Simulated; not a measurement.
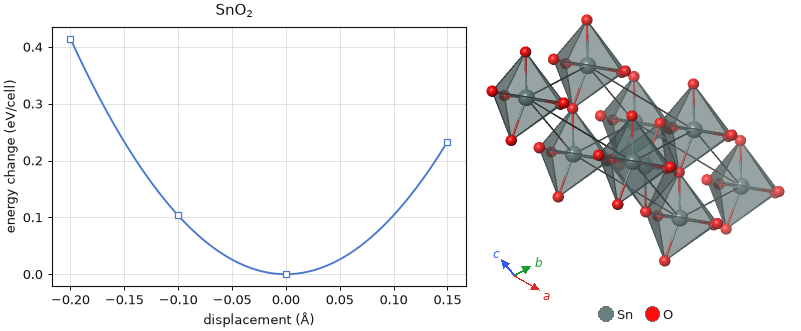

The figure shows the energy change against displacement for SnO₂, space group I4_1/amd (No. 141). The cell is drawn beside the plot.

The given structure:
```yaml
crystal:
  lattice:
    - [-1.98611, 1.98611, 5.09017]
    - [1.98611, -1.98611, 5.09017]
    - [1.98611, 1.98611, -5.09017]
  atoms:
    - { symbol: Sn, position: [0.75000, 0.25000, 0.50000] }
    - { symbol: Sn, position: [0.00000, 0.00000, 0.00000] }
    - { symbol: O, position: [0.79700, 0.79700, 0.00000] }
    - { symbol: O, position: [0.95300, 0.45300, 0.50000] }
    - { symbol: O, position: [0.20300, 0.20300, 0.00000] }
    - { symbol: O, position: [0.54700, 0.04700, 0.50000] }
```

Method: one atom of a crystal moved along a line, all else fixed, by plane-wave density functional theory with PAW datasets, free energies less that of the undisturbed cell; scalar-relativistic. Level: LDA, no spin polarisation.

- wave cutoff: 420 eV
- k mesh: 10×10×10
- occupations: Gaussian
- smearing width: 0.05 eV
- k shift: (0, 0, 0) (mesh steps)
- start: relaxed
- moved atom: 1
- direction: (0.5774, 0.5774, 0.5774) (Cartesian unit vector)

Does the undistorted structure sit at the bottom of the curve?

Yes: the energy rises on both sides of the starting structure, which is therefore a minimum along this path.

Run times: 4 of the runs behind this (LDA single point; inputs of 6 atoms) needed 11 to 95 s of wall time each, on one thread of virtual AMD Turin (Zen 5). Launch command: `dft run input.yaml --threads 1 --pin off --max-ram 2560MiB --backend cpu --events-out ev --progress --plain --runs-dir out`. The hosts were shared, and the program was a development build.
